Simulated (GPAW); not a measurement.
# GaN (Fm-3m) in GPAW: convergence with k mesh

Aim: find how far k mesh must go before the results for GaN settle, at PBE. This setting moves, with any that are tied to it; all else stays.

All numbers are computed with GPAW 26.7.0; they aren't measurements. Logs are shortened: lines on timing, memory, paths and dates and some standing lists are left out, and cuts for length are marked. The log counts tension as positive stress, the text compression.

## (1) The crystal as given

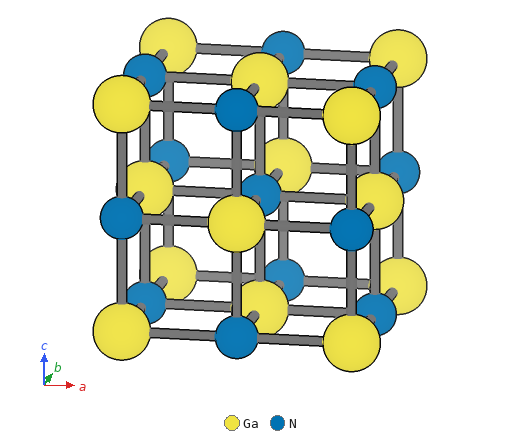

The structure, seen slightly off an axis (gallium yellow, nitrogen blue).

Measurements of this composition are mostly on another form, of space group No. 186.

## (2) With k mesh 3 × 3 × 3

Input file run.py:

```python
from ase import Atoms
from ase.dft.bandgap import bandgap
from ase.io import write
from ase.units import GPa
from gpaw import GPAW, PW

atoms = Atoms(['Ga', 'N'],
              cell=[[0.0, 2.135235, 2.135235],
                    [2.135235, 0.0, 2.135235],
                    [2.135235, 2.135235, 0.0]],
              scaled_positions=[[0.0, 0.0, 0.0],
                                [0.5, 0.5, 0.5]],
              pbc=True)

calc = GPAW(mode=PW(800),
            xc='PBE',
            kpts={'size': (3, 3, 3), 'gamma': True},
            occupations={'name': 'fermi-dirac', 'width': 0.05},
            nbands=11,
            convergence={'density': 1e-05, 'energy': 1e-05},
            maxiter=100,
            txt='gpaw.txt')
atoms.calc = calc
energy = atoms.get_potential_energy()
forces = atoms.get_forces()
stress = atoms.get_stress()
calc.write('gs.gpw')
write('result.traj', atoms)
print(f'Energy: {energy:.6f} eV')
print('Forces (eV/A):')
print(forces.round(4))
print('Stress (GPa):', (stress / GPa).round(3))
print('Fermi level:', round(calc.get_fermi_level(), 4), 'eV')
print(f'Gap: {bandgap(calc)[0]:.4f} eV, direct: {bandgap(calc, direct=True)[0]:.4f} eV')
```

Potentials or basis: GPAW PAW data sets (gpaw-data 1.2.1), pw.

The run is started by

```sh
> OMP_NUM_THREADS=1 python run.py
```

gpaw.txt:

```text
__  _  _
 | _ |_)|_||  |
 |__||  | ||/\| - 26.7.0

Input parameters:
  mode=PW(ecut=800.0),
  convergence={'density': 1e-05, 'energy': 1e-05},
  kpts=MonkhorstPack(size=(3, 3, 3), gamma=True),
  maxiter=100,
  nbands=11,
  occupations=Occupations(name='fermi-dirac', width=0.05),
  xc=XC(name='PBE')

Diagonalizing LCAO Hamiltonian
Converting LCAO to pw mode

              N

       Ga

Atoms  # Å, Bohr magnetons
|   | symbol |        x |        y |        z |    initial magnetic moments |
|---|--------|----------|----------|----------|-----------------------------|
| 0 |     Ga | 0.000000 | 0.000000 | 0.000000 | ( 0.0000,  0.0000,  0.0000) |
| 1 |      N | 2.135235 | 2.135235 | 2.135235 | ( 0.0000,  0.0000,  0.0000) |

Unit cell  # Å
| periodic |        x |        y |        z |  lengths |    angles |
|----------|----------|----------|----------|----------|-----------|
|      yes | 0.000000 | 2.135235 | 2.135235 | 3.019678 | 60.000000 |
|      yes | 2.135235 | 0.000000 | 2.135235 | 3.019678 | 60.000000 |
|      yes | 2.135235 | 2.135235 | 0.000000 | 3.019678 | 60.000000 |

Number of symmetries: 48
Symmetry operations  # r_c * U_cc + t_c -> r_c
|    | kind |            matrix            |
|----|------|------------------------------|
|  0 |  σ   |  1, 0, 0,  1, 0,-1,  1,-1, 0 |
|  1 |  C2  |  1, 0, 0,  1,-1, 0,  1, 0,-1 |
|  2 |  E   |  1, 0, 0,  0, 1, 0,  0, 0, 1 |
|  3 |  σ   |  1, 0, 0,  0, 0, 1,  0, 1, 0 |
|  4 |  C4  |  1, 0,-1,  1, 0, 0,  1,-1, 0 |
|  5 |  S6  |  1, 0,-1,  1,-1, 0,  1, 0, 0 |
|  6 |  σ   |  1, 0,-1,  0, 1,-1,  0, 0,-1 |
|  7 |  C3  |  1, 0,-1,  0, 0,-1,  0, 1,-1 |
|  8 |  S6  |  1,-1, 0,  1, 0, 0,  1, 0,-1 |
|  9 |  C4  |  1,-1, 0,  1, 0,-1,  1, 0, 0 |
| 10 |  C3  |  1,-1, 0,  0,-1, 1,  0,-1, 0 |
| 11 |  σ   |  1,-1, 0,  0,-1, 0,  0,-1, 1 |
| 12 |  σ   |  0, 1, 0,  1, 0, 0,  0, 0, 1 |
| 13 |  C4  |  0, 1, 0,  0, 1,-1, -1, 1, 0 |
| 14 |  C3  |  0, 1, 0,  0, 0, 1,  1, 0, 0 |
| 15 |  S6  |  0, 1, 0, -1, 1, 0,  0, 1,-1 |
| 16 |  C2  |  0, 1,-1,  1, 0,-1,  0, 0,-1 |
| 17 |  σ   |  0, 1,-1,  0, 1, 0, -1, 1, 0 |
| 18 |  S4  |  0, 1,-1,  0, 0,-1,  1, 0,-1 |
| 19 |  C4  |  0, 1,-1, -1, 1, 0,  0, 1, 0 |
| 20 |  C3  |  0, 0, 1,  1, 0, 0,  0, 1, 0 |
| 21 |  σ   |  0, 0, 1,  0, 1, 0,  1, 0, 0 |
| 22 |  S6  |  0, 0, 1,  0,-1, 1, -1, 0, 1 |
| 23 |  C4  |  0, 0, 1, -1, 0, 1,  0,-1, 1 |
| 24 |  S4  |  0, 0,-1,  1, 0,-1,  0, 1,-1 |
| 25 |  C3  |  0, 0,-1,  0, 1,-1,  1, 0,-1 |
| 26 |  C2  |  0, 0,-1,  0,-1, 0, -1, 0, 0 |
| 27 |  S6  |  0, 0,-1, -1, 0, 0,  0,-1, 0 |
| 28 |  S4  |  0,-1, 1,  1,-1, 0,  0,-1, 0 |
| 29 |  C4  |  0,-1, 1,  0, 0, 1, -1, 0, 1 |
| 30 |  C2  |  0,-1, 1,  0,-1, 0,  1,-1, 0 |
| 31 |  σ   |  0,-1, 1, -1, 0, 1,  0, 0, 1 |
| 32 |  C3  |  0,-1, 0,  1,-1, 0,  0,-1, 1 |
| 33 |  S6  |  0,-1, 0,  0, 0,-1, -1, 0, 0 |
| 34 |  S4  |  0,-1, 0,  0,-1, 1,  1,-1, 0 |
| 35 |  C2  |  0,-1, 0, -1, 0, 0,  0, 0,-1 |
| 36 |  C2  | -1, 1, 0,  0, 1, 0,  0, 1,-1 |
| 37 |  S6  | -1, 1, 0,  0, 1,-1,  0, 1, 0 |
| 38 |  S4  | -1, 1, 0, -1, 0, 1, -1, 0, 0 |
| 39 |  C3  | -1, 1, 0, -1, 0, 0, -1, 0, 1 |
| 40 |  S6  | -1, 0, 1,  0, 0, 1,  0,-1, 1 |
| 41 |  C2  | -1, 0, 1,  0,-1, 1,  0, 0, 1 |
| 42 |  C3  | -1, 0, 1, -1, 1, 0, -1, 0, 0 |
| 43 |  S4  | -1, 0, 1, -1, 0, 0, -1, 1, 0 |
| 44 |  C2  | -1, 0, 0,  0, 0,-1,  0,-1, 0 |
| 45 |  i   | -1, 0, 0,  0,-1, 0,  0, 0,-1 |
| 46 |  σ   | -1, 0, 0, -1, 1, 0, -1, 0, 1 |
| 47 |  C2  | -1, 0, 0, -1, 0, 1, -1, 1, 0 |

BZ-sampling:
  Number of BZ points: 27
  Number of IBZ points: 4

  Monkhorst-Pack size: [3, 3, 3]
  Monkhorst-Pack shift: [0, 0, 0]

K-points  # in reciprocal-cell coordinates
|   |                                coordinates |     weight |
|---|--------------------------------------------|------------|
| 0 | (  0.00000000,   0.00000000,   0.00000000) | 0.03703704 |
| 1 | (  0.33333333,   0.33333333,  -0.33333333) | 0.44444444 |
| 2 | (  0.33333333,   0.33333333,   0.00000000) | 0.22222222 |
| 3 | (  0.33333333,   0.33333333,   0.33333333) | 0.29629630 |

Plane wave coefficients: 1018
Cutoff: 800.0 eV

Spin-components: 1 (collinear spins)
Bands:           11
Projectors:      10
Spin-degeneracy: 2
Datatype:        complex128

Parallelization:
  kpt:    1
  domain: 1
  band:   1

Density:
  Valence electrons: 8.0
  Components: 1
  Grid points: [20 20 20]
  Charge: 0.0  # |e|

Potential:
  Grid points: [20 20 20]

species:
  Ga:
    name:    Gallium
    Z:       31.0
    valence: 3
    core:    28
    charge:  0.0  # [|e|]
    compensation charges:
      type: gauss
      rc: 0.37  # [Å]
      lmax: 2
    cutoffs:
      filter: 2.06  # [Å]
      core: 4.17  # [Å]
    projectors
    | kind |    occ | energy [eV] | rcut [Å] |
    |------|--------|-------------|----------|
    |   4s |  2.000 |      -8.945 |    1.164 |
    |   4p |  1.000 |      -2.580 |    1.164 |
    |    s |        |      18.266 |    1.164 |
    |    p |        |      24.631 |    1.164 |
    |    d |        |       0.000 |    1.164 |

    Using partial waves for Ga as LCAO basis

  N:
    name:    Nitrogen
    Z:       7.0
    valence: 5
    core:    2
    charge:  0.0  # [|e|]
    compensation charges:
      type: gauss
      rc: 0.18  # [Å]
      lmax: 2
    cutoffs:
      filter: 1.11  # [Å]
      core: 0.96  # [Å]
    projectors
    | kind |    occ | energy [eV] | rcut [Å] |
    |------|--------|-------------|----------|
    |   2s |  2.000 |     -18.583 |    0.603 |
    |   2p |  3.000 |      -7.089 |    0.529 |
    |    s |        |       8.629 |    0.603 |
    |    p |        |      20.123 |    0.529 |
    |    d |        |       0.000 |    0.577 |

    Using partial waves for N as LCAO basis

Reference energy: -54366.393033  # eV

eigensolver:
  PPCG
  Converge bands: occupied
  niter=2

density mixing:
  MSR1-Mixer
  Pratt-step length: 0.05
  Maximum mixing coefficient: 0.75
  Old densities: 10
  SVD Regularization: 0.005
  Good broyden scale: 1.0
  Trust region scale: 1.0
  Backstep threshold: 4.0
  History deletion threshold: 6.0
  Fourier metric: weight=20.0, sigma=0.015

occupation numbers:
  Fermi-Dirac:
    width: 0.0500  # eV

poisson solver:
  ecut: 6400.0  # eV

xc functional:
  name: PBE with 2 nearest neighbor stencil

convergence criteria:
- Maximum integral of absolute [dens]ity change: 1e-05 electrons / valence electron
- Maximum [total energy] change in last 3 cyles: 1e-05 eV / valence electron
- Maximum integral of absolute [eigenst]ate change: 4e-08 eV^2 / valence electron
maximum number of iterations: 100

SCF iterations
|iter     | |      energy | eigst |  dens |
|---------|-|-------------|-------|-------|
|iter:   1| |  -12.748510 | -0.19 |       |
|iter:   2| |  -12.258079 | -2.01 | -0.57 |
|iter:   3| |  -10.814956 | -0.80 | -0.62 |
|iter:   4| |  -10.812101 | -3.10 | -1.27 |
|iter:   5| |  -10.813041 | -3.70 | -1.57 |
|iter:   6| |  -10.813078 | -5.78 | -2.81 |
|iter:   7| |  -10.813086c| -6.22 | -3.20 |
|iter:   8| |  -10.813086c| -8.49c| -4.41 |
|iter:   9| |  -10.813086c| -8.05c| -4.91 |
|iter:  10| |  -10.813086c| -9.21c| -5.89c|

Converged in 10 steps
Energy contributions relative to reference atoms: (reference = -54366.393033)

Energy contributions:
  Kinetic:          19.458993
  Coulomb:         -14.672002
  Zero:              0.149786
  External:          0.000000
  Xc:              -15.749863
  Entropy:          -0.000000
  Spinorbit:         0.000000
  ----------------------------
  Free energy:     -10.813086
  Extrapolated:    -10.813086

dipole moment: (-10.719776, -10.719776, -10.719776)  # |e|*Ang

Fermi level: 9.947
Eigenvalues  # (at kpt = [0.000, 0.000, 0.000])
| band index |      eig [eV] | occ [0-2] |
|------------|---------------|-----------|
|          0 |        -7.954 |     2.000 |
|          1 |         8.715 |     2.000 |
|          2 |         8.715 |     2.000 |
|          3 |         8.715 |     2.000 |
|          4 |        10.948 |     0.000 |
|          5 |        22.709 |     0.000 |
|          6 |        22.709 |     0.000 |
|          7 |        22.709 |     0.000 |
|          8 |        24.266 |     0.000 |
|          9 |        24.266 |     0.000 |
|         10 |        24.266 |     0.000 |

Gap: 2.111 eV
Transition (v -> c):
  (s=0, k=3, n=3, [0.33, 0.33, 0.33]) -> (s=0, k=0, n=4, [0.00, 0.00, 0.00])
Direct/indirect transitions are different
Direct gap: 2.233 eV
Transition at: (s=0, k=0, n=3, [0.00, 0.00, 0.00])

Forces  # eV/Ang
|       x |       y |        z |
|---------|---------|----------|
| 0.00000 | 0.00000 | -0.00000 |  # Ga   0
| 0.00000 | 0.00000 | -0.00000 |  # N    1

Stress tensor  # eV/Ang^3
|         x |         y |         z |
|-----------|-----------|-----------|
| -0.007559 |  0.000000 |  0.000000 |
|  0.000000 | -0.007559 |  0.000000 |
|  0.000000 |  0.000000 | -0.007559 |

# Writing to gs.gpw (mode='')
```

Wall time 2.3 s (1 thread of AMD EPYC 9R45 (Zen 5), shared host); peak memory 0.13 GiB.

Results:

```
Free energy            : -10.8131 eV
Pressure               : 1.2 GPa
Band gap on the k mesh : 2.11 eV, indirect (least direct gap 2.23 eV)
```

## (3) With k mesh 4 × 4 × 4

Changes to run.py since step 2:

```diff
@@ -16,3 +16,3 @@
             xc='PBE',
-            kpts={'size': (3, 3, 3), 'gamma': True},
+            kpts={'size': (4, 4, 4), 'gamma': True},
             occupations={'name': 'fermi-dirac', 'width': 0.05},
```

Potentials or basis: GPAW PAW data sets (gpaw-data 1.2.1), pw.

The run is started by

```sh
> OMP_NUM_THREADS=1 python run.py
```

Wall time 2.6 s (1 thread of AMD EPYC 9R45 (Zen 5), shared host); peak memory 0.13 GiB.

What came out:

```yaml
Free_energy: -11.2080 eV
Pressure: 1.1 GPa
Band_gap_on_the_k_mesh: 0.53 eV, indirect (least direct gap 2.30 eV)
```

## (4) With k mesh 5 × 5 × 5

Changes to run.py since step 3:

```diff
@@ -16,3 +16,3 @@
             xc='PBE',
-            kpts={'size': (4, 4, 4), 'gamma': True},
+            kpts={'size': (5, 5, 5), 'gamma': True},
             occupations={'name': 'fermi-dirac', 'width': 0.05},
```

The run is started by

```sh
> OMP_NUM_THREADS=1 python run.py
```

It took 2.8 s on 1 thread of AMD EPYC 9R45 (Zen 5), shared host; peak memory 0.14 GiB.

Results:

```yaml
Free_energy: -11.3105 eV
Pressure: 1.4 GPa
Band_gap_on_the_k_mesh: 1.16 eV, indirect (least direct gap 2.32 eV)
```

## (5) With k mesh 6 × 6 × 6

Changes to run.py since step 4:

```diff
@@ -16,3 +16,3 @@
             xc='PBE',
-            kpts={'size': (5, 5, 5), 'gamma': True},
+            kpts={'size': (6, 6, 6), 'gamma': True},
             occupations={'name': 'fermi-dirac', 'width': 0.05},
```

The run is started by

```sh
> OMP_NUM_THREADS=1 python run.py
```

Wall time 3.2 s (1 thread of AMD EPYC 9R45 (Zen 5), shared host); peak memory 0.14 GiB.

Results (log left out):

```
Free energy            : -11.3396 eV
Pressure               : 1.7 GPa
Band gap on the k mesh : 0.39 eV, indirect (least direct gap 2.33 eV)
```

## (6) With k mesh 7 × 7 × 7

Changes to run.py since step 5:

```diff
@@ -16,3 +16,3 @@
             xc='PBE',
-            kpts={'size': (6, 6, 6), 'gamma': True},
+            kpts={'size': (7, 7, 7), 'gamma': True},
             occupations={'name': 'fermi-dirac', 'width': 0.05},
```

Potentials or basis: GPAW PAW data sets (gpaw-data 1.2.1), pw.

The run is started by

```sh
> OMP_NUM_THREADS=1 python run.py
```

Wall time 3.4 s (1 thread of AMD EPYC 9R45 (Zen 5), shared host); peak memory 0.14 GiB.

Results (log left out):

```
Free energy            : -11.3484 eV
Pressure               : 1.7 GPa
Band gap on the k mesh : 0.81 eV, indirect (least direct gap 2.33 eV)
```

## (7) With k mesh 8 × 8 × 8

Changes to run.py since step 6:

```diff
@@ -16,3 +16,3 @@
             xc='PBE',
-            kpts={'size': (7, 7, 7), 'gamma': True},
+            kpts={'size': (8, 8, 8), 'gamma': True},
             occupations={'name': 'fermi-dirac', 'width': 0.05},
```

The run is started by

```sh
> OMP_NUM_THREADS=1 python run.py
```

Wall time 4 s (1 thread of AMD EPYC 9R45 (Zen 5), shared host); peak memory 0.14 GiB.

It converged, with:

* Free energy: -11.3517 eV
* Pressure: 1.8 GPa
* Band gap on the k mesh: 0.44 eV, indirect (least direct gap 2.34 eV)

## (8) With k mesh 10 × 10 × 10

Changes to run.py since step 7:

```diff
@@ -16,3 +16,3 @@
             xc='PBE',
-            kpts={'size': (8, 8, 8), 'gamma': True},
+            kpts={'size': (10, 10, 10), 'gamma': True},
             occupations={'name': 'fermi-dirac', 'width': 0.05},
```

The run is started by

```sh
> OMP_NUM_THREADS=1 python run.py
```

It took 5.3 s on 1 thread of AMD EPYC 9R45 (Zen 5), shared host; peak memory 0.15 GiB.

The run converged. Its results:

```
Free energy            : -11.3534 eV
Pressure               : 1.8 GPa
Band gap on the k mesh : 0.46 eV, indirect (least direct gap 2.34 eV)
```

## (9) With k mesh 12 × 12 × 12

Changes to run.py since step 8:

```diff
@@ -16,3 +16,3 @@
             xc='PBE',
-            kpts={'size': (10, 10, 10), 'gamma': True},
+            kpts={'size': (12, 12, 12), 'gamma': True},
             occupations={'name': 'fermi-dirac', 'width': 0.05},
```

Potentials or basis: GPAW PAW data sets (gpaw-data 1.2.1), pw.

The run is started by

```sh
> OMP_NUM_THREADS=1 python run.py
```

Run time: 7.4 s. Hardware: 1 thread of AMD EPYC 9R45 (Zen 5), shared host; peak memory 0.16 GiB.

The run converged. Its results:

| Quantity | Value |
| --- | --- |
| Free energy | -11.3536 eV |
| Pressure | 1.8 GPa |
| Band gap on the k mesh | 0.40 eV, indirect (least direct gap 2.34 eV) |

## (10) With k mesh 14 × 14 × 14

Changes to run.py since step 9:

```diff
@@ -16,3 +16,3 @@
             xc='PBE',
-            kpts={'size': (12, 12, 12), 'gamma': True},
+            kpts={'size': (14, 14, 14), 'gamma': True},
             occupations={'name': 'fermi-dirac', 'width': 0.05},
```

The run is started by

```sh
> OMP_NUM_THREADS=1 python run.py
```

It took 10 s on 1 thread of AMD EPYC 9R45 (Zen 5), shared host; peak memory 0.17 GiB.

The run converged. Its results:

- Free energy: -11.3536 eV
- Pressure: 1.8 GPa
- Band gap on the k mesh: 0.42 eV, indirect (least direct gap 2.34 eV)

## (11) Result

```tsv
k mesh	energy less the tightest run, at zero smearing (meV/atom)	pressure (GPa)	gap on the mesh (eV)	SCF cycles	CPU time (s)	peak memory (GiB)
3 × 3 × 3	270.25	1.21	2.111	10	2.3	0.13
4 × 4 × 4	72.94	1.06	0.529	10	2.6	0.13
5 × 5 × 5	21.55	1.40	1.156	10	2.8	0.14
6 × 6 × 6	7.15	1.65	0.391	10	3.2	0.14
7 × 7 × 7	2.58	1.69	0.808	10	3.4	0.14
8 × 8 × 8	0.98	1.77	0.443	10	4	0.14
10 × 10 × 10	0.15	1.80	0.457	10	5.3	0.15
12 × 12 × 12	0.03	1.80	0.404	10	7.4	0.16
14 × 14 × 14	0.00	1.80	0.418	10	10	0.17
```

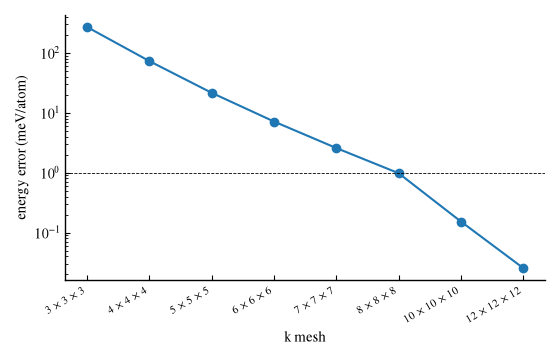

Size of the energy error against the tightest run, which is left out; errors under 0.01 meV/atom are drawn at 0.01, and the dashed line marks 1 meV/atom.

Against the tightest run, the energy stays within 1 meV/atom from 8 × 8 × 8 on; the pressure stays within 0.1 GPa from 8 × 8 × 8 on. Not settled before the last step: the gap on the mesh (to 0.01 eV). Meshes of other sizes hit other points, so gaps and Fermi surfaces needn't settle smoothly. The tightest run that finished is the yardstick and may itself not be fully converged.
